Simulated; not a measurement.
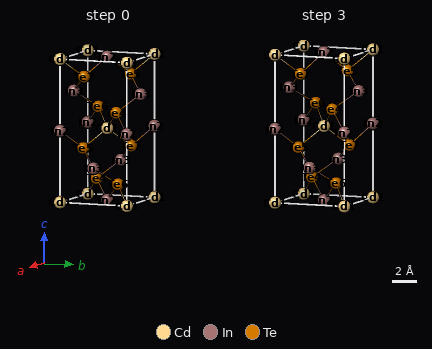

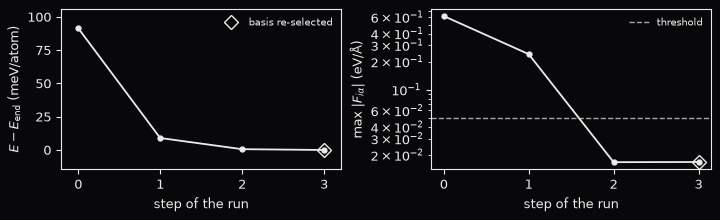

First and last geometry of a relaxation of solid CdIn$_{2}$Te$_{4}$ (set up in I-4) (coarse preliminary run), with the history of the run. Style: ball-and-stick. Shown: the conventional cell (2 times the calculation's cell), slightly off an axis. Lengths and directions refer to the drawn axes.

Method: DFT PBE, scalar-relativistic, plane waves, PAW.

Input
```yaml
crystal:
  lattice:
    - [-3.1025, 3.1025, 6.2005]
    - [3.1025, -3.1025, 6.2005]
    - [3.1025, 3.1025, -6.2005]
  atoms:
    - { symbol: Cd, position: [0.0, 0.0, 0.0] }
    - { symbol: In, position: [0.5, 0.5, 0.0] }
    - { symbol: In, position: [0.75, 0.25, 0.5] }
    - { symbol: Te, position: [0.37, 0.39, 0.5] }
    - { symbol: Te, position: [0.61, 0.11, 0.98] }
    - { symbol: Te, position: [0.89, 0.87, 0.5] }
    - { symbol: Te, position: [0.13, 0.63, 0.02] }
basis:
  ecutwfc: 420
kpoints:
  mp_grid: { grid: [4, 4, 4] }
hamiltonian:
  xc: pbe
scf:
  occupations: { method: gaussian, width: 0.1 }
output:
  forces: true
  stress: true
  eigenvalues: true
relax:
  adjacent_minimum: "off"
  f_tol: 0.05
  max_steps: 80
  cell: { stress_tol: 0.5 }
```

Command:
```bash
dft run input.yaml --threads 4 --pin off --max-ram 9216MiB --backend cpu --events-out ev --progress --plain --runs-dir out
```

Question: Did the run converge, and what did it change?

Answer: It converged. The largest moves relative to the cell, 0.12 Å, are those of Te4, Te5, Te6 and Te7. Te5 goes roughly along [−1 −2 −1]. In and Cd stay in place. Cell: a = b 6.205 → 6.435 Å (+3.7 %), c 12.401 → 12.804 Å (+3.3 %). Volume +11.0 %. Some distances before and after: Cd1–Te4 2.724 → 2.883 Å, In3–Te4 2.724 → 2.863 Å, In2–Te4 2.724 → 2.853 Å. Bond angles that change, for instance: Te4–In3–Te6 113.8° → 118.5°, Cd1–Te6–In3 107.2° → 104.3°, Te4–In2–Te6 107.4° → 105.0°. The space group stays I-4 (No. 82). Over 2 accepted moves (3 points after the start) the energy falls by 91.5 meV per atom. Largest force component: 0.62 eV/Å at the start, 0.017 eV/Å at the end. Pressure: 6.07 GPa at the start and −0.34 GPa at the end. The SCF was repeated once at an unchanged geometry on a basis and grid sized afresh for the cell, which shifted the energy by 0.6 meV per atom at most. The run took 22 s on 4 threads of AMD EPYC 7R43 64-Core Processor (Zen 3) (shared host), peak memory 0.92 GiB.

```csv
step,"E − E(0), meV/atom","largest force component, eV/Å","pressure, GPa","volume, Å³/atom",note
0,0.00,0.6163,6.07,34.105,
1,-82.48,0.2407,-1.29,37.984,
2,-90.89,0.0167,-0.33,37.870,
3,-91.50,0.0168,-0.34,37.870,"same geometry, new basis"
```
